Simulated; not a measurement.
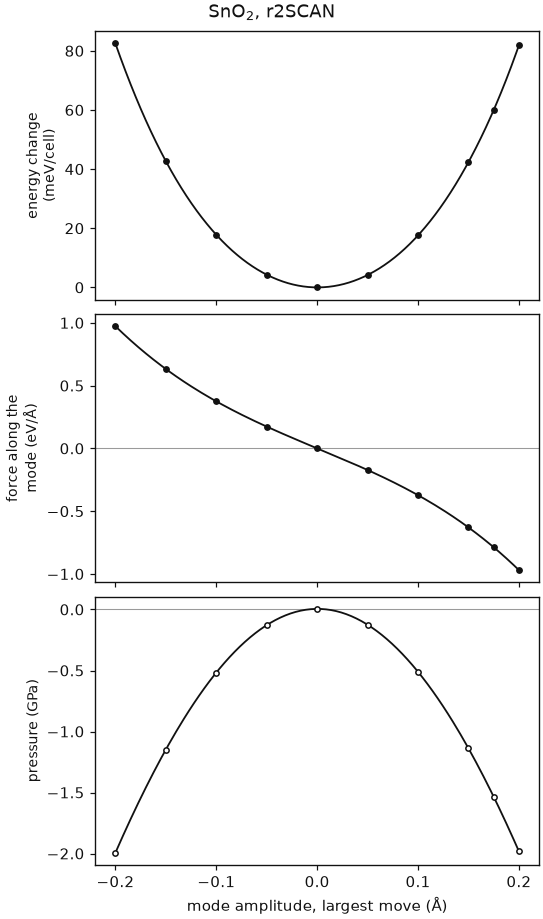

Calculation: a normal mode of the cell frozen into a crystal at growing amplitude, by plane-wave density functional theory with PAW datasets, free energies less that of the undisturbed cell, pressure positive in compression; scalar-relativistic. Level: r2SCAN, no spin polarisation.

- wave cutoff: 500 eV
- k mesh: 6×6×8
- occupations: Gaussian
- smearing width: 0.05 eV
- k shift: (0, 0, 0) (mesh steps)
- start: relaxed

The given structure:
```
CELL_PARAMETERS angstrom
4.75982 0.00000 0.00000
0.00000 4.76006 0.00000
0.00000 0.00000 3.20071
ATOMIC_POSITIONS crystal
Sn 0.50000 0.50000 0.50000
Sn 0.00000 0.00000 0.00000
O 0.30586 0.30596 0.00000
O 0.80586 0.19404 0.50000
O 0.19414 0.80596 0.50000
O 0.69414 0.69404 0.00000
```

Displacement pattern for amplitude 1 (x, y, z for each atom, in the order of the cell):
| atom | x | y | z |
| --- | --- | --- | --- |
| Sn1 | 0.00 | 0.00 | 0.00 |
| Sn2 | 0.00 | 0.00 | 0.00 |
| O3 | 0.71 | −0.71 | 0.00 |
| O4 | 0.71 | 0.71 | 0.00 |
| O5 | −0.71 | −0.71 | 0.00 |
| O6 | −0.71 | 0.71 | 0.00 |

Caption: Energy change, force along the mode and pressure against mode amplitude for SnO₂, space group P4_2/mnm (No. 136).

The energy rises on both sides of the starting structure, which is therefore the lowest of these points. The energy change is 82.5 meV/cell at mode amplitude −0.200 Å and 81.9 meV/cell at 0.200 Å; the lowest computed point is at mode amplitude 0.000 Å (0.0 meV/cell), in a single well. The force along the mode falls from 0.97 eV/Å at mode amplitude −0.200 Å to −0.97 eV/Å at 0.200 Å, and changes sign near 0.000 Å. The pressure goes from −1.994 GPa at mode amplitude −0.200 Å to −1.982 GPa at 0.200 Å, not monotonically, with a high of 0.005 GPa at 0.000 Å. The harmonic force constant k (E = k x²/2 near the start) is 3.36 eV/Å².

Run times: 10 of the runs behind this (r2SCAN single point; inputs of 6 atoms) took 7.8 to 17 s of wall time each (median 15 s), on 2 threads of AMD EPYC 7R43 (Zen 3) or Intel Xeon Platinum 8259CL (Skylake/Cascade Lake). Launch command: `dft run input.yaml --threads 2 --pin off --max-ram 5120MiB --backend cpu --events-out ev --progress --plain --runs-dir out`. The hosts were shared, and the program was a development build.
